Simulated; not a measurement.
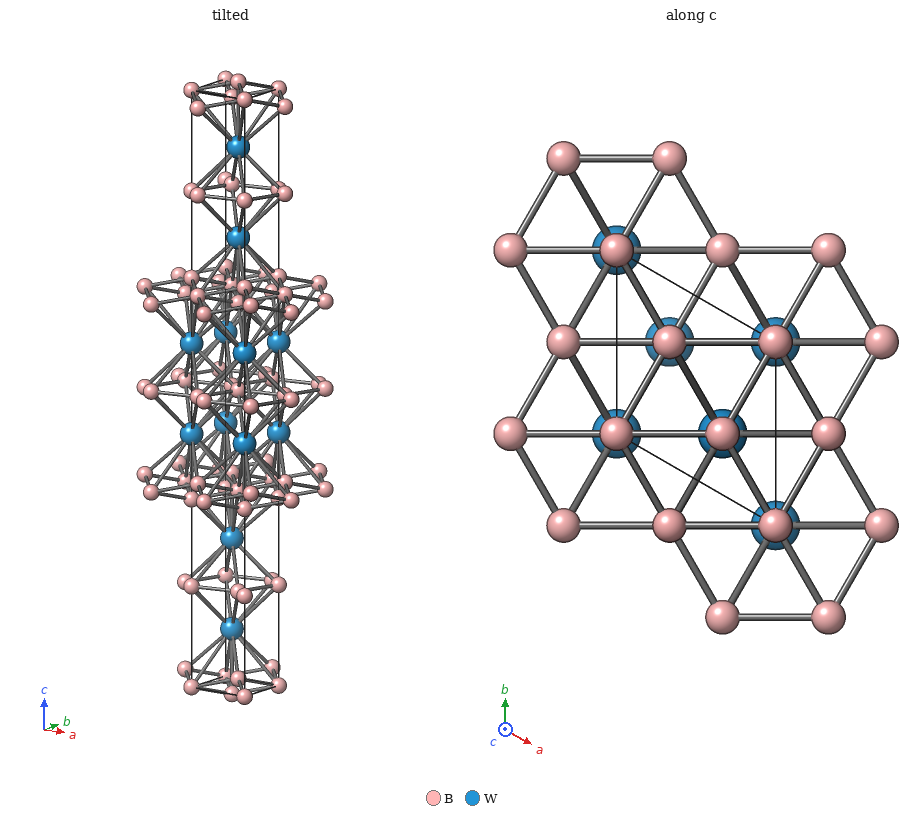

Shown here is a ball-and-stick view of the crystal, taken slightly off an axis and along the c axis. One conventional unit cell is outlined, and atoms on its boundary appear in each equivalent place. Some atoms of the next cells are drawn as well. Cell: a = 3.102 Å, b = 3.102 Å, c = 21.314 Å, α = 90.00°, β = 90.00°, γ = 120.00°.

Description:

The solid is B$_{5}$W$_{2}$. Space group R-3m (No. 166), lattice rhombohedral (trigonal R). The cell has 21 atoms, namely 15 B, 6 W.

It goes back to a structure as deposited in the Crystallography Open Database. The geometry comes from a coarse first relaxation with the program, DFT PBE, scalar-relativistic, plane waves, PAW.

Run time: the PBE cell relaxation behind this (7 atoms in its input) took 31 s of wall time on one thread of AMD EPYC 7R43 (Zen 3), with a peak memory of 0.41 GiB. The host was shared, and the program was a development build.
